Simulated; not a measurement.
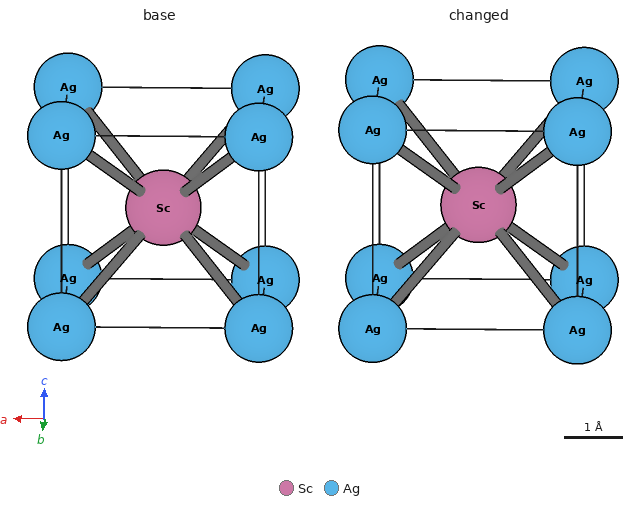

Left: a symmetric starting cell of ScAg. Right: the same structure after one change, at the same scale. Style: ball-and-stick. Shown: the cell of the calculation, from a free direction.

The calculation used DFT PBE, scalar-relativistic, plane waves, PAW. (plane-wave cutoff 420 eV; k-point mesh 12 × 12 × 12; occupations gaussian; smearing width 0.1 eV; no spin polarisation)

### What distinguishes the right structure from the left one?

All lengths are scaled by +3.8 % (volume +12.0 %), the atoms keeping their fractional coordinates. No relaxation follows. The starting cell wasn't computed here and needn't be at equilibrium, so the pressure needn't be due to the change alone.

### How do the computed properties respond?

The pressure is −6.0 GPa (not all of it need come from the change, since the unchanged cell can be under pressure at this level too). All forces vanish by symmetry. Some distances before and after: Ag–Sc 2.955 → 3.068 Å. The space group stays Pm-3m (No. 221).

Run time: the PBE single point behind this (2 atoms in its input) took 6.4 s on one thread (processor not recorded). Launch command: `dft run input.yaml --threads 1 --pin off --max-ram 1331MiB --backend cpu --events-out ev --progress --plain --runs-dir out`. The program was a development build.
